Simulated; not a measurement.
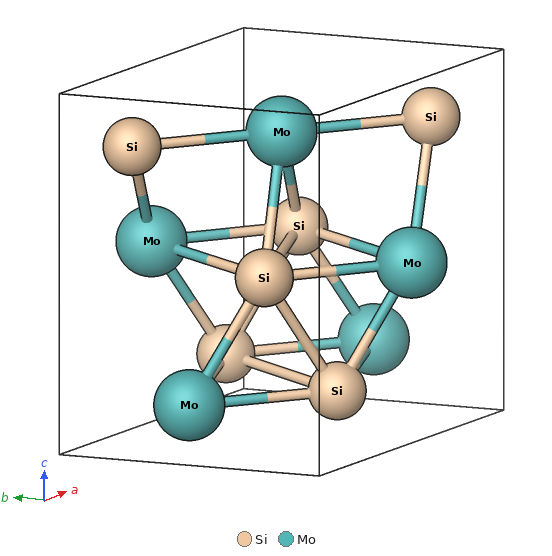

This ball-and-stick model is shown from a general direction. The wireframe shows the conventional unit cell.

Si2Mo, space group P6_222 (No. 180), a = 4.58 Å, b = 4.58 Å, c = 6.58 Å, α = 90.00°, β = 90.00°, γ = 120.00°.

Theory: DFT r2SCAN, scalar-relativistic, plane waves, PAW. Numerical settings: 500 eV cutoff, a 12×12×6 grid in reciprocal space, Gaussian smearing of 0.01 eV, no spin polarisation.

**Does it come out as a metal, or with a gap?**

A semiconductor at this level, with a gap of 0.16 eV on the k-mesh (the true edges may lie between mesh points, so the gap can be somewhat smaller).

Origin of the cell: a structure listed in the Materials Project. What is shown is the relaxed result from DFT r2SCAN, scalar-relativistic, plane waves, PAW.

Time and hardware: a run of the r2SCAN cell relaxation behind this (9 atoms in its input) took 2.6 min (wall time) on 2 threads of Arm Neoverse V1, with a peak memory of 0.81 GiB. The host was shared, and the program was a development build.
